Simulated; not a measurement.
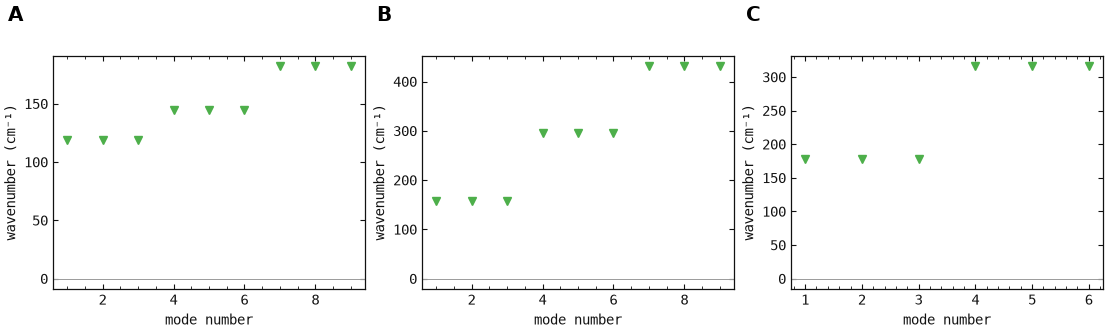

Each panel shows the zone-centre optical phonon frequencies (the three acoustic modes are left out) for one of these solids: LiZn, Fd-3m (No. 227), 13.1 Å³/atom; PIr₂, Fm-3m (No. 225), 14.2 Å³/atom; ZrPt₃, Pm-3m (No. 221), 15.7 Å³/atom.

Method: harmonic phonon frequencies at the zone centre with atoms at rest in the given cell, without the long-range term of polar modes, the three translations left out, imaginary frequencies are negative; plane waves with PAW datasets, Γ-centred k mesh. Level: LDA, no spin polarisation.

**Match the panels to the solids.**

A is ZrPt₃ (modes from 119.1 to 182.0 cm⁻¹); B is LiZn (modes from 156.9 to 430.8 cm⁻¹); C is PIr₂ (modes from 177.6 to 315.8 cm⁻¹).

For LiZn, limits of the calculation: metal sensitive to the k mesh.

For PIr₂, limits of the calculation: metal sensitive to the k mesh.

For ZrPt₃, limits of the calculation: metal sensitive to the k mesh.

Time and hardware: 3 timed runs behind this (LDA phonon) needed 41 s to 3.2 min of wall time each, on one thread of Arm Neoverse N1 or Arm Neoverse V2. The hosts were shared with other jobs. The program was a development build.
